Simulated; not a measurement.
**W: single-point calculation (part 2 of 2)**

W (slab, 12 atoms in the cell); DFT, revPBE, plane waves, PAW, no spin polarisation; cutoff 420 eV, 14×14×1 k-mesh, tetrahedron_uncorrected. The structure derives from an entry of the Crystallography Open Database.

Geometry of the input (Å; fractional positions):
```
4.4609  0.0000  0.0000
-2.2305  3.8633  0.0000
0.0000  0.0000  25.0164
W  0.6667  0.3333  0.2998
W  0.3333  0.6667  0.3362
W  0.0000  0.0000  0.3726
W  0.6667  0.3333  0.4090
W  0.3333  0.6667  0.4454
W  0.0000  0.0000  0.4818
W  0.6667  0.3333  0.5182
W  0.3333  0.6667  0.5546
W  0.0000  0.0000  0.5910
W  0.6667  0.3333  0.6274
W  0.3333  0.6667  0.6638
W  0.0000  0.0000  0.7002
```

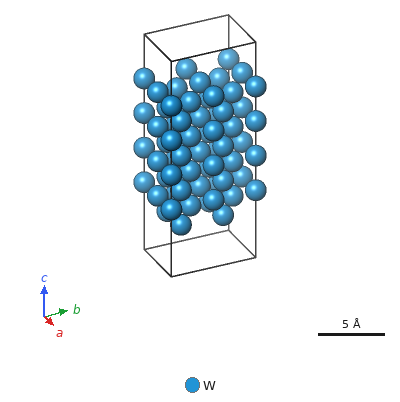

**Figure 1.** The structure (spheres-only view of the 2 × 2 repeat of the cell, with the vacuum cut short, seen slightly off an axis). An atom can appear more than once, as a periodic image.

## The program's output, continued
```
SCF iter   1: F=—  HF=-124718.358805 eV  |F-HF|=—  |Δ(HF+E_count)|=         —  Δρ=4.96e-3  dr2=3.87e-1  ethr=1.77e-3  p=0.000 e·Å  D=2.07e-13 V/Å  ΔV_dip=-0.00 eV  dr2_dipole=4.74e-8  V_vac-E_F(+/−)=4.12/4.12 eV  ⟨swp⟩=9.7  Hψ=11090  notcnv=0  defer=123
efield: sawtooth ramp at fractional position 0.9800 (placed from the atoms, in the widest stretch of the axis that holds none; the zero of the levels goes with the place), width 0.0400; the density the first Hamiltonian is built on has a dipole p = 0.000 e·Å; the dipole correction subtracts the counter field D = 2.07e-13 V/Å, which shifts the + side's vacuum level by -0.00 eV against the − side's; the planar-averaged density in the ramp window peaks in size at 9.7e-5 e/Å³
preconditioner: auto → none  [metal: no gap  n_scr=96 (ndim 8)  ℏωp=15.2 eV  f_vac=0.479  sad-step TF]
SCF iter   2: F=—  HF=-124718.341663 eV  |F-HF|=—  |Δ(HF+E_count)|=   1.71e-2  Δρ=2.32e-3  dr2=1.04e-1  ethr=2.30e-4  p=0.000 e·Å  D=1.06e-7 V/Å  ΔV_dip=-0.00 eV  dr2_dipole=4.83e-8  V_vac-E_F(+/−)=4.12/4.12 eV  ⟨swp⟩=2.0  Hψ=3189  notcnv=0  defer=250  κ⁻¹=1.0e0(r=1)
SCF iter   3: F=—  HF=-124718.778495 eV  |F-HF|=—  |Δ(HF+E_count)|=   4.37e-1  Δρ=1.28e-2  dr2=1.34e1  ethr=6.20e-5  p=0.000 e·Å  D=1.35e-4 V/Å  ΔV_dip=-0.00 eV  dr2_dipole=3.76e-4  V_vac-E_F(+/−)=3.47/3.48 eV  ⟨swp⟩=5.1  Hψ=5490  notcnv=0  defer=248  κ⁻¹=1.2e-2(r=2)
SCF iter   4: F=—  HF=-124718.347429 eV  |F-HF|=—  |Δ(HF+E_count)|=   4.31e-1  Δρ=1.60e-3  dr2=9.17e-2  ethr=6.20e-5  p=-0.001 e·Å  D=-5.54e-4 V/Å  ΔV_dip=0.01 eV  dr2_dipole=1.74e-2  V_vac-E_F(+/−)=3.88/3.87 eV  ⟨swp⟩=4.2  Hψ=4546  notcnv=0  defer=246  κ⁻¹=2.0e-3(r=3)
SCF iter   5: F=—  HF=-124718.477110 eV  |F-HF|=—  |Δ(HF+E_count)|=   1.30e-1  Δρ=7.25e-3  dr2=1.30e1  ethr=5.46e-5  p=0.038 e·Å  D=1.59e-2 V/Å  ΔV_dip=-0.40 eV  dr2_dipole=9.86e0  V_vac-E_F(+/−)=3.69/4.09 eV  ⟨swp⟩=4.0  Hψ=3533  notcnv=0  defer=248  κ⁻¹=1.3e-3(r=4)
SCF iter   6: F=—  HF=-124718.344994 eV  |F-HF|=—  |Δ(HF+E_count)|=   1.32e-1  Δρ=1.09e-3  dr2=2.16e-2  ethr=5.46e-5  p=-0.001 e·Å  D=-2.41e-4 V/Å  ΔV_dip=0.01 eV  dr2_dipole=2.97e-3  V_vac-E_F(+/−)=3.94/3.93 eV  ⟨swp⟩=3.4  Hψ=3586  notcnv=0  defer=250  κ⁻¹=1.2e-4(r=5)
SCF iter   7: F=—  HF=-124718.344023 eV  |F-HF|=—  |Δ(HF+E_count)|=   9.71e-4  Δρ=6.38e-4  dr2=3.36e-3  ethr=1.29e-5  p=0.000 e·Å  D=4.14e-5 V/Å  ΔV_dip=-0.00 eV  dr2_dipole=3.46e-8  V_vac-E_F(+/−)=3.92/3.92 eV  ⟨swp⟩=2.6  Hψ=3699  notcnv=0  defer=250  κ⁻¹=2.1e-5(r=6)
SCF iter   8: F=—  HF=-124718.344628 eV  |F-HF|=—  |Δ(HF+E_count)|=   6.05e-4  Δρ=2.66e-4  dr2=9.47e-4  ethr=2.00e-6  p=-0.001 e·Å  D=-2.21e-4 V/Å  ΔV_dip=0.01 eV  dr2_dipole=8.21e-5  V_vac-E_F(+/−)=3.89/3.88 eV  ⟨swp⟩=3.0  Hψ=3715  notcnv=0  defer=250  κ⁻¹=2.1e-5(r=7)
SCF iter   9: F=—  HF=-124718.344675 eV  |F-HF|=—  |Δ(HF+E_count)|=   4.71e-5  Δρ=1.97e-4  dr2=1.10e-3  ethr=5.64e-7  p=0.001 e·Å  D=2.84e-4 V/Å  ΔV_dip=-0.01 eV  dr2_dipole=3.36e-5  V_vac-E_F(+/−)=3.87/3.88 eV  ⟨swp⟩=3.0  Hψ=3414  notcnv=0  defer=250  κ⁻¹=5.8e-6(r=8)
SCF iter  10: F=—  HF=-124718.344689 eV  |F-HF|=—  |Δ(HF+E_count)|=   1.45e-5  Δρ=1.66e-4  dr2=6.36e-4  ethr=5.64e-7  p=-0.000 e·Å  D=-1.52e-4 V/Å  ΔV_dip=0.00 eV  dr2_dipole=5.33e-7  V_vac-E_F(+/−)=3.88/3.87 eV  ⟨swp⟩=2.8  Hψ=3168  notcnv=0  defer=250  κ⁻¹=1.6e-6(r=8)
SCF iter  11: F=—  HF=-124718.344695 eV  |F-HF|=—  |Δ(HF+E_count)|=   5.11e-6  Δρ=4.22e-5  dr2=2.21e-5  ethr=3.79e-7  p=0.000 e·Å  D=7.36e-6 V/Å  ΔV_dip=-0.00 eV  dr2_dipole=5.96e-9  V_vac-E_F(+/−)=3.87/3.87 eV  ⟨swp⟩=2.5  Hψ=3117  notcnv=0  defer=250  κ⁻¹=2.4e-7(r=8)
SCF iter  12: F=—  HF=-124718.345241 eV  |F-HF|=—  |Δ(HF+E_count)|=   5.46e-4  Δρ=3.21e-5  dr2=1.21e-5  ethr=1.32e-8  p=-0.000 e·Å  D=-2.24e-7 V/Å  ΔV_dip=0.00 eV  dr2_dipole=1.32e-7  V_vac-E_F(+/−)=3.87/3.87 eV  ⟨swp⟩=3.0  Hψ=4186  notcnv=0  defer=250  κ⁻¹=9.1e-8(r=8)
SCF iter  13: F=—  HF=-124718.345245 eV  |F-HF|=—  |Δ(HF+E_count)|=   4.42e-6  Δρ=3.39e-5  dr2=7.74e-5  ethr=7.20e-9  p=-0.000 e·Å  D=-1.04e-5 V/Å  ΔV_dip=0.00 eV  dr2_dipole=3.10e-7  V_vac-E_F(+/−)=3.87/3.87 eV  ⟨swp⟩=3.3  Hψ=3514  notcnv=0  defer=250  κ⁻¹=2.9e-7(r=8)
SCF iter  14: F=—  HF=-124718.345243 eV  |F-HF|=—  |Δ(HF+E_count)|=   2.34e-6  Δρ=9.85e-6  dr2=1.75e-6  ethr=7.20e-9  p=-0.000 e·Å  D=-7.42e-6 V/Å  ΔV_dip=0.00 eV  dr2_dipole=4.91e-8  V_vac-E_F(+/−)=3.87/3.87 eV  ⟨swp⟩=3.2  Hψ=3109  notcnv=0  defer=250  κ⁻¹=7.7e-6(r=8)
SCF iter  15: F=—  HF=-124718.345246 eV  |F-HF|=—  |Δ(HF+E_count)|=   3.63e-6  Δρ=3.91e-5  dr2=3.96e-4  ethr=1.04e-9  p=0.000 e·Å  D=8.11e-5 V/Å  ΔV_dip=-0.00 eV  dr2_dipole=3.01e-4  V_vac-E_F(+/−)=3.87/3.87 eV  ⟨swp⟩=4.2  Hψ=4098  notcnv=0  defer=250  κ⁻¹=5.1e-5(r=8)
SCF iter  16: F=—  HF=-124718.345243 eV  |F-HF|=—  |Δ(HF+E_count)|=   3.34e-6  Δρ=1.27e-5  dr2=7.08e-6  ethr=1.04e-9  p=-0.000 e·Å  D=-5.56e-6 V/Å  ΔV_dip=0.00 eV  dr2_dipole=3.81e-6  V_vac-E_F(+/−)=3.87/3.87 eV  ⟨swp⟩=3.8  Hψ=3301  notcnv=0  defer=250  κ⁻¹=1.1e-4(r=8)
SCF iter  17: F=—  HF=-124718.345243 eV  |F-HF|=—  |Δ(HF+E_count)|=   1.95e-7  Δρ=3.98e-6  dr2=2.87e-7  ethr=1.04e-9  p=0.000 e·Å  D=8.85e-7 V/Å  ΔV_dip=-0.00 eV  dr2_dipole=2.67e-9  V_vac-E_F(+/−)=3.87/3.87 eV  ⟨swp⟩=2.9  Hψ=3145  notcnv=0  defer=250  κ⁻¹=1.7e-5(r=8)
SCF iter  18: F=—  HF=-124718.345243 eV  |F-HF|=—  |Δ(HF+E_count)|=   2.85e-8  Δρ=3.10e-6  dr2=1.13e-7  ethr=1.71e-10  p=-0.000 e·Å  D=-1.41e-6 V/Å  ΔV_dip=0.00 eV  dr2_dipole=3.26e-9  V_vac-E_F(+/−)=3.87/3.87 eV  ⟨swp⟩=3.0  Hψ=3809  notcnv=0  defer=250  κ⁻¹=1.2e-5(r=8)
SCF iter  19: F=—  HF=-124718.345243 eV  |F-HF|=—  |Δ(HF+E_count)|=   4.05e-8  Δρ=2.99e-6  dr2=2.09e-7  ethr=5.95e-11  p=0.000 e·Å  D=3.44e-6 V/Å  ΔV_dip=-0.00 eV  dr2_dipole=9.59e-9  V_vac-E_F(+/−)=3.87/3.87 eV  ⟨swp⟩=11.8  Hψ=10320  notcnv=0  κ⁻¹=4.6e-5(r=8)
SCF iter  20: F=-124718.345243 eV  HF=-124718.345243 eV  |F-HF|=7.73e-9  |Δ(HF+E_count)|=   9.18e-9  Δρ=1.25e-6  dr2=6.84e-9  ethr=5.95e-11  p=-0.000 e·Å  D=-6.12e-7 V/Å  ΔV_dip=0.00 eV  dr2_dipole=2.44e-11  V_vac-E_F(+/−)=3.87/3.87 eV  ⟨swp⟩=3.2  Hψ=8198  notcnv=0
SCF 1 converged in 20 iterations: F = -124718.345243 eV  dr2 = 6.84e-9
  greatest PAW one-centre occupation: 0.999 electrons in one spin orbital (limit 2), on the W atom at site 10 (counted from 0), in its partial waves of l = 0
SCF converged after 20 iterations
Stability not checked: this state was not tested for a lower state beside it, because the mixer in use, unlike msr1, does not test its closes by its own steps (another_mixer; see scf.mixing.algorithm and scf.lower_state_search)
Free energy (F): -124718.345243 eV
Harris-Foulkes:  -124718.345243 eV  (|F-HF|=7.73e-9)
Internal energy: -124718.345243 eV  (E = F + TS)
E sigma→0 (E₀):  -124718.345243 eV
Fermi energy:    7.857946 eV
Dipole field:    D = 0.000004 V/Å  (p = 0.000009 e·Å, saw-weighted, corrected)
Work function:   Φ+ = 3.8686 eV   Φ− = 3.8687 eV
Levels:          The Fermi level and band energies are counted from a zero that moves with the ramp; work functions are not
--- Per-component energies (eV) ---
  E_band       = -3421.067975
  E_kinetic    = 5382.684751
  E_local      = -202363.665441  (includes V_loc(G=0)·N_el)
  E_nonlocal   = 7.185664
  E_hartree    = 98947.306064
  E_xc         = -3194.811741
  E_vxc        = -2849.152803  (∫ρ·V_xc dr)
  E_paw        = -102856.529158  (= ΣΔE_a)
  E_vpaw       = -1492.736250  (= ΣTr[D̂ρ^β])
  E_aug_tail   = -0.000702  (compensation charges beyond the density's cutoff)
  E_efield     = 0.000000  (sawtooth field / dipole correction)
  E_vefield    = 0.000000  (∫n·V_field dr)
  E_ewald      = 79359.635357
  E_core_change = -0.150038  (= ΣΔE_core)
  E_smearing   = -0.000000  (= −TS)
  E_closure    = -0.000000  (closes the sum)
  Σ components = -124718.345243   (vs F -124718.345243, Δ=0.00e0)
--- Forces (eV/Å), atoms counted from 1 ---
  atom   1  W     -0.00000000     0.00000000     2.05596227
  atom   2  W      0.00000000    -0.00000000    -0.20172228
  atom   3  W      0.00000000    -0.00000000    -1.45793954
  atom   4  W      0.00000000    -0.00000000    -1.13558828
  atom   5  W      0.00000000    -0.00000000    -0.66971763
  atom   6  W     -0.00000000     0.00000000     0.01125890
  atom   7  W      0.00000000    -0.00000000    -0.01124858
  atom   8  W     -0.00000000     0.00000000     0.66973607
  atom   9  W     -0.00000000     0.00000000     1.13557710
  atom  10  W     -0.00000000     0.00000000     1.45794551
  atom  11  W     -0.00000000     0.00000000     0.20167940
  atom  12  W      0.00000000     0.00000000    -2.05598938
  max |Σ_I F_I| component: 4.64e-5 eV/Å
--- Stress (GPa, compression-positive) ---
       -0.223399      -0.000000       0.000000
       -0.000000      -0.223399       0.000000
        0.000000       0.000000      -0.987923
  P = ⅓ Tr σ = -0.4782 GPa (-4.782 kbar)
--- Band table (eV; the first three rows and the last of 24) ---
  k-point 0: bands = ["-66.2200", "-66.1960", "-66.1529", "-66.1291", "-66.0555", "-66.0515", "-66.0431", "-66.0226", "-66.0217", "-65.9712", "-65.8070", "-65.8069", "-30.7775", "-30.7775", "-30.7596", "-30.7569", "-30.7520", "-30.7520", "-30.7318", "-30.7318", "-30.6590", "-30.6536", "-30.6536", "-30.5472", "-30.4973", "-30.4973", "-30.4729", "-30.4096", "-30.3831", "-30.3831", "-30.3025", "-30.3025", "-30.2747", "-30.2063", "-30.1453", "-30.1453", "-30.0535", "-29.9989", "-29.9925", "-29.9925", "-29.9868", "-29.8576", "-29.8523", "-29.8523", "-29.7449", "-29.7449", "-29.7426", "-29.7426", "-1.3517", "-0.1620", "1.3983", "2.2999", "2.2999", "3.0223", "3.1758", "3.1758", "4.0141", "4.0307", "4.2729", "4.2729", "4.4336", "4.6523", "4.6523", "4.6724", "4.6724", "5.0362", "5.0362", "5.1072", "5.1072", "5.1728", "5.2858", "5.3961", "5.3961", "5.9509", "5.9509", "6.2560", "6.3276", "6.3276", "6.6376", "6.6376", "6.6975", "6.6975", "6.9549", "7.4594", "7.7653", "8.8457", "9.2387", "9.4689", "9.4689", "9.4906", "9.4906", "10.0639", "10.0639", "10.0692", "10.0692", "10.4106", "10.4106", "10.8194", "10.8194", "10.9818", "10.9818"]
  k-point 1: bands = ["-66.2181", "-66.1945", "-66.1525", "-66.1289", "-66.0553", "-66.0525", "-66.0444", "-66.0223", "-66.0214", "-65.9727", "-65.8076", "-65.8075", "-30.8318", "-30.8221", "-30.7703", "-30.7667", "-30.7654", "-30.7577", "-30.6980", "-30.6924", "-30.6628", "-30.6392", "-30.6314", "-30.5526", "-30.5005", "-30.4900", "-30.4760", "-30.4039", "-30.3785", "-30.3688", "-30.2982", "-30.2865", "-30.2712", "-30.2076", "-30.1419", "-30.1389", "-30.0512", "-30.0046", "-29.9939", "-29.9911", "-29.9737", "-29.8663", "-29.8550", "-29.8523", "-29.7545", "-29.7510", "-29.7444", "-29.7420", "-1.2706", "-0.0935", "1.4329", "2.3482", "2.3516", "2.9669", "3.1846", "3.2214", "3.8537", "3.9475", "4.0880", "4.2966", "4.3580", "4.5222", "4.5617", "4.7586", "4.8283", "4.8887", "5.0266", "5.0962", "5.2978", "5.3263", "5.4067", "5.4079", "5.4618", "5.9637", "5.9655", "6.3370", "6.3469", "6.3490", "6.6384", "6.6661", "6.7358", "6.7669", "6.9798", "7.4923", "7.7935", "8.8645", "9.2342", "9.4052", "9.4241", "9.4487", "9.4602", "9.7786", "9.8765", "10.1560", "10.2453", "10.3760", "10.4510", "10.5363", "10.6176", "10.8099", "10.8547"]
  k-point 2: bands = ["-66.2123", "-66.1900", "-66.1513", "-66.1284", "-66.0556", "-66.0545", "-66.0481", "-66.0214", "-66.0206", "-65.9770", "-65.8094", "-65.8093", "-30.9006", "-30.8617", "-30.8126", "-30.8092", "-30.7797", "-30.7782", "-30.6973", "-30.6826", "-30.6254", "-30.6034", "-30.5939", "-30.5453", "-30.5011", "-30.4722", "-30.4682", "-30.3879", "-30.3651", "-30.3418", "-30.2858", "-30.2743", "-30.2502", "-30.2124", "-30.1321", "-30.1118", "-30.0571", "-30.0078", "-29.9874", "-29.9847", "-29.9540", "-29.8964", "-29.8636", "-29.8526", "-29.7806", "-29.7692", "-29.7429", "-29.7403", "-1.0321", "0.1080", "1.5339", "2.4914", "2.5020", "2.8450", "3.1782", "3.3571", "3.5360", "3.7190", "3.7960", "4.1895", "4.3587", "4.4339", "4.4677", "4.6497", "4.7867", "4.8499", "5.0044", "5.2920", "5.3795", "5.5097", "5.5716", "5.6152", "5.7545", "5.9869", "5.9905", "6.3187", "6.3817", "6.5603", "6.6389", "6.7610", "6.8625", "6.9267", "7.1255", "7.6055", "7.8771", "8.8951", "9.1661", "9.2048", "9.2363", "9.3184", "9.3548", "9.5265", "9.7655", "9.8291", "9.9375", "10.1843", "10.2988", "10.3837", "10.6098", "10.7347", "10.7480"]
  k-point 23: bands = ["-66.1549", "-66.1546", "-66.1500", "-66.1195", "-66.0850", "-66.0846", "-66.0331", "-66.0266", "-66.0138", "-66.0135", "-65.8224", "-65.8223", "-30.9850", "-30.9531", "-30.9406", "-30.8877", "-30.8547", "-30.8414", "-30.7957", "-30.7725", "-30.7677", "-30.5625", "-30.5529", "-30.4314", "-30.3974", "-30.3844", "-30.3654", "-30.3299", "-30.2910", "-30.2613", "-30.2411", "-30.2168", "-30.1939", "-30.1415", "-30.1236", "-30.0947", "-30.0794", "-30.0377", "-30.0174", "-29.9616", "-29.8954", "-29.8820", "-29.8655", "-29.8327", "-29.8191", "-29.8035", "-29.7642", "-29.7613", "1.7851", "1.8038", "1.9425", "2.4870", "2.6249", "2.7530", "2.8598", "2.9060", "3.1429", "3.4703", "3.9557", "3.9598", "4.8193", "4.8216", "4.8842", "5.0254", "5.0605", "5.1188", "5.2787", "5.4166", "5.5162", "5.5572", "5.6385", "5.7932", "5.8269", "5.8444", "5.9810", "5.9815", "6.0632", "6.1676", "6.6926", "6.7239", "6.9726", "7.0777", "7.1149", "7.2243", "8.1294", "8.2620", "8.4644", "8.5088", "8.6704", "8.7449", "8.7743", "8.8289", "9.0261", "9.1737", "9.2189", "9.2536", "9.5969", "9.6083", "9.9139", "10.1345", "10.5113"]
```

## Summary

- outcome: converged
- electrons treated: 168
- free energy: −124718.3452 eV
- Fermi energy: 7.858 eV
- gap on the k-point mesh: none (metallic)
- largest force (length of the vector): 2.056 eV/Å
- hardware: 2 threads of AMD EPYC (Zen 3), 32 GiB of memory available, shared host
- wall time: 90 s (CPU time 3 min)
- peak memory: 1.2 GiB

Settings noted for this run: hamiltonian.xc set to revpbe (from pbesol); scf.occupations.width removed; scf.occupations.method set to tetrahedron_uncorrected (from gaussian); kpoints.mp_grid.grid set to [14, 14, 1] (from [9, 9, 1]). Spin–orbit coupling is left out, which matters for W.
